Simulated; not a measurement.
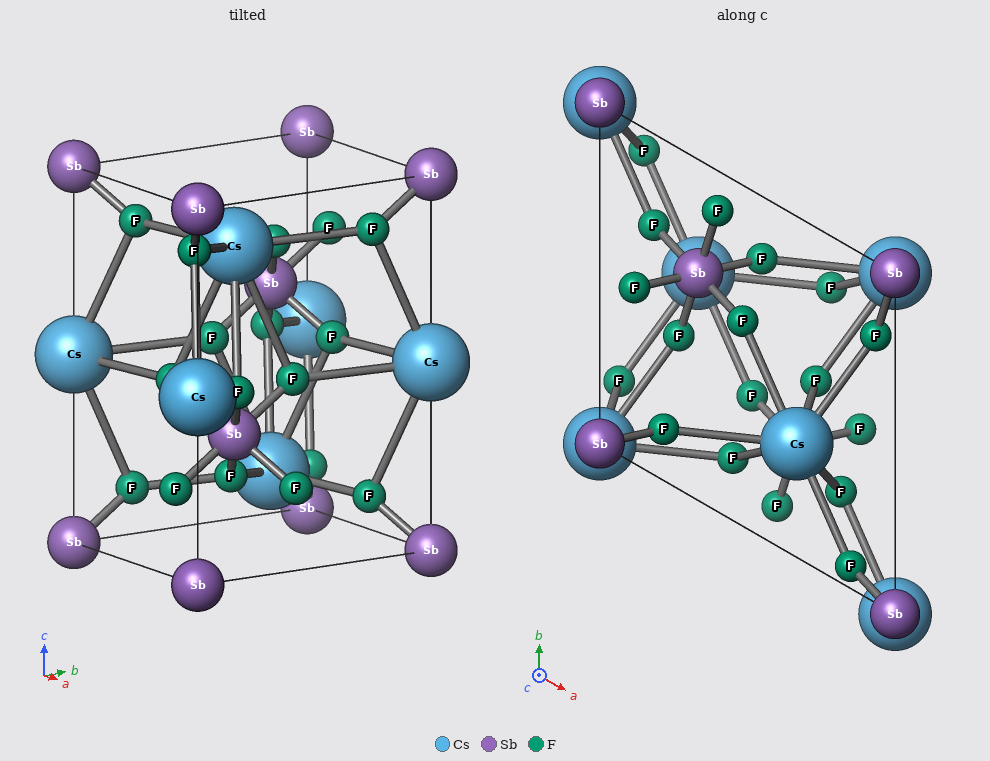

Figure: ball-and-stick view slightly off an axis and along the c axis. Lines trace the edges of the conventional unit cell.

Edges and angles: a = 7.90 Å, b = 7.90 Å, c = 8.26 Å, α = 90.00°, β = 90.00°, γ = 120.00°.

Bonds shown: Cs–F up to 3.91 Å, F–Sb up to 2.36 Å (cut-off distances).

### What ratio of elements does the structure have?

CsSbF₆. The cell holds 3 Cs, 3 Sb, 18 F, counting shared atoms by their share.

### What are the crystal system and the lattice centring?

Rhombohedral (trigonal R) lattice; the crystal system is trigonal.

### How many neighbours does Sb have, and of what kind?

Six F in an octahedral arrangement at about 1.9 Å.

The model was built from a structure as deposited in the Crystallography Open Database. Earlier steps of the study may have refined or changed the cell and positions. It was run through an electronic-structure code as a DFT input.

At this level of theory the cell isn't at rest (compressed, at 6 GPa and force components up to 1.0 eV/Å), so its distances can differ from those at equilibrium, the more so the softer the solid.

A run of the PBE single point behind this (8 atoms in its input) needed 1.2 s (wall time) on 4 threads of Arm Neoverse N1. Launch command: `dft run input.yaml --threads 4 --pin off --max-ram 5120MiB --backend cpu --events-out ev --progress --plain --runs-dir out`. The host was shared with other jobs. The program was a development build.
